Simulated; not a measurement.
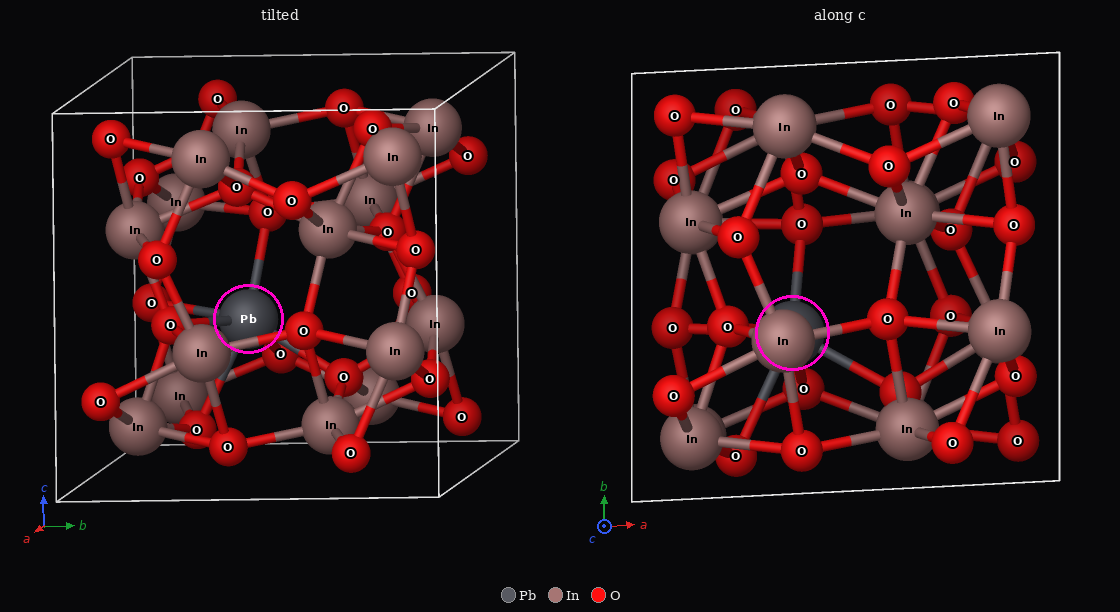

We look at a ball-and-stick model of the crystal slightly off an axis and along the c axis. The wireframe shows the simulation cell.

Cell dimensions are a = 7.97 Å, b = 7.97 Å, c = 7.97 Å, α = 87.00°, β = 87.00°, γ = 87.00°.

The composition is In15PbO24.

Question: What kind of lattice is this?

Answer: Rhombohedral (trigonal R) lattice; the crystal system is trigonal.

Question: What sits at the ringed site, and what is around it?

Answer: It is the only lead atom in the cell, bonded to six O at about 2.3 to 2.5 Å.

Question: How many neighbours does In have, and of what kind?

Answer: Six O at about 2.1 to 2.3 Å.

Question: What extended units do the bonds make?

Answer: The bonds build a three-dimensional framework.

The cell started as a structure as deposited in the Crystallography Open Database, repeated into a supercell with a point defect put in. The atoms were relaxed in a fixed cell with the program, DFT, PBE, plane-wave PAW, scalar-relativistic.

At this level of theory the cell isn't at rest (compressed, at 11 GPa), so its distances can differ from those at equilibrium, the more so the softer the solid.

Timing: the run behind this (40 atoms in its input) took 10 min of wall time on one thread of Arm Neoverse V1. Command: `dft run input.yaml --threads 1 --pin off --max-ram 3072MiB --backend cpu --events-out ev --progress --plain --runs-dir out`. The host was shared, so the time is rough. The program was a development build.
